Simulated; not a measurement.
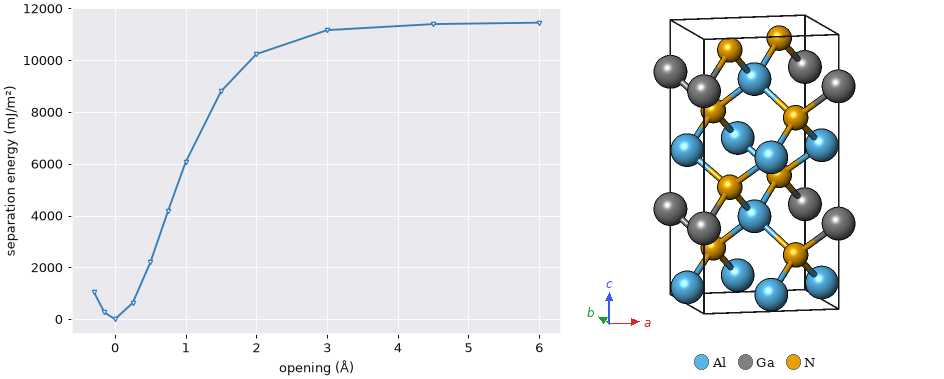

Caption: Separation energy against opening for Al₃GaN₄, space group P-43m (No. 215). The cell is drawn beside the plot.

The energy levels off at about 11500 mJ/m², the work of separating the two rigid halves, or 5730 mJ/m² for each new face on average. The energy rises on both sides of the starting structure, which is therefore the lowest of these points. The separation energy is 1057.3 mJ/m² at opening −0.30 Å and 11452.2 mJ/m² at 6.00 Å; the lowest computed point is at opening 0.00 Å (0.0 mJ/m²). The greatest sampled traction is 80.1 GPa. The opening at greatest traction is 0.75 Å.

Computed with an electronic-structure code: rigid opening of a crystal across a plane by lengthening cell vector c along the normal, one cut a cell, unrelaxed, by plane-wave density functional theory with PAW datasets, free energies less that of the undisturbed cell; scalar-relativistic. Level: PBEsol, no spin polarisation.

| setting | value |
| --- | --- |
| wave cutoff | 420 eV |
| k mesh | 5×5×3 |
| occupations | Gaussian |
| smearing width | 0.05 eV |
| k shift | (0, 0, 0) (mesh steps) |
| start | relaxed |
| height of the cut | 0 (fraction of cell vector c) |

Structure:
```yaml
crystal:
  lattice:
    - [0.00000, -4.40699, 0.00000]
    - [0.00000, 0.00000, -4.40699]
    - [8.81399, 0.00000, 0.00000]
  atoms:
    - { symbol: Al, position: [0.50000, 0.00000, 0.06120] }
    - { symbol: Al, position: [0.50000, 0.00000, 0.56120] }
    - { symbol: Al, position: [0.00000, 0.50000, 0.06120] }
    - { symbol: Al, position: [0.00000, 0.50000, 0.56120] }
    - { symbol: Al, position: [0.50000, 0.50000, 0.31120] }
    - { symbol: Al, position: [0.50000, 0.50000, 0.81120] }
    - { symbol: Ga, position: [0.00000, 0.00000, 0.31120] }
    - { symbol: Ga, position: [0.00000, 0.00000, 0.81120] }
    - { symbol: N, position: [0.25529, 0.74471, 0.18355] }
    - { symbol: N, position: [0.25529, 0.74471, 0.68355] }
    - { symbol: N, position: [0.74471, 0.25529, 0.18355] }
    - { symbol: N, position: [0.74471, 0.25529, 0.68355] }
    - { symbol: N, position: [0.25529, 0.25529, 0.93885] }
    - { symbol: N, position: [0.25529, 0.25529, 0.43885] }
    - { symbol: N, position: [0.74471, 0.74471, 0.93885] }
    - { symbol: N, position: [0.74471, 0.74471, 0.43885] }
```

Keep in mind: gap closes along the scan on a mesh chosen for the insulator; no spin polarisation, a magnetic state may lie lower; odd k mesh can miss points on the zone edge.

Run times: 12 of the runs behind this (PBEsol single point; inputs of 16 atoms) took 8.9 to 28 s of wall time each (median 14 s), on 2 threads of Intel Xeon Platinum 8259CL (Skylake/Cascade Lake). Launch command: `dft run input.yaml --threads 2 --pin off --max-ram 5120MiB --backend cpu --events-out ev --progress --plain --runs-dir out`. The hosts were shared with other jobs. The program was a development build.
